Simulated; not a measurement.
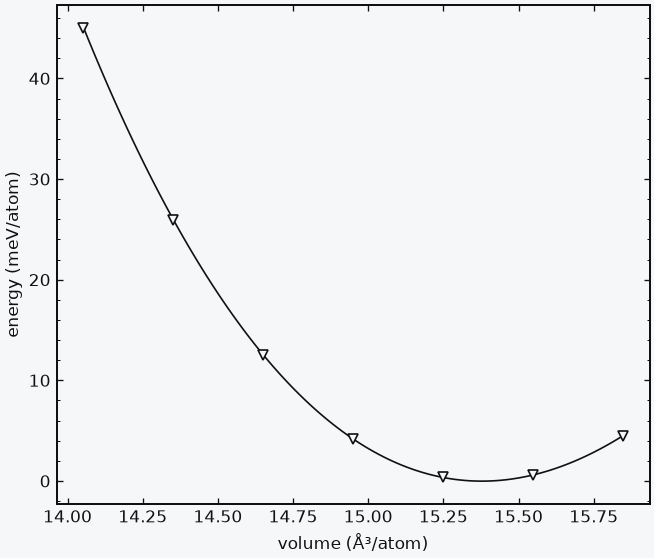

The plot gives the computed energy against volume.

Method: all-electron LAPW DFT, no spin polarisation; energies at scaled volumes of the given cell, shape and fractions fixed, counted from the fit's minimum, third-order Birch-Murnaghan fit. Level: PBE.

Question: For which of these solids was it computed?
A. WC, P-6m2 (No. 187)
B. Si, I4_1/amd (No. 141)
C. CsSnI₃, Pm-3m (No. 221)

Answer: B, Si: energy from 0.36 meV/atom to 45.02 meV/atom, V0 15.38 Å³/atom, B0 107 GPa. The others give: CsSnI₃, energy from 0.13 meV/atom to 22.51 meV/atom, V0 49.34 Å³/atom, B0 15.3 GPa; WC, energy from 0.38 meV/atom to 77.94 meV/atom, V0 10.53 Å³/atom, B0 386 GPa.

For Si, limits of the calculation: the atomic fractions, and in a volume scan the shape, are frozen while scaling, which makes layered, chain and framework solids too stiff.

For WC, limits of the calculation: the atomic fractions, and in a volume scan the shape, are frozen while scaling, which makes layered, chain and framework solids too stiff.

Cost: 3 timed runs behind this (PBE equation of state; inputs of 2 to 5 atoms) needed 46 s to 3.1 min of wall time each, on 1 to 4 threads of AMD EPYC 7R13 (Zen 3) or Arm Neoverse V2. The hosts were shared, and the program was a development build.
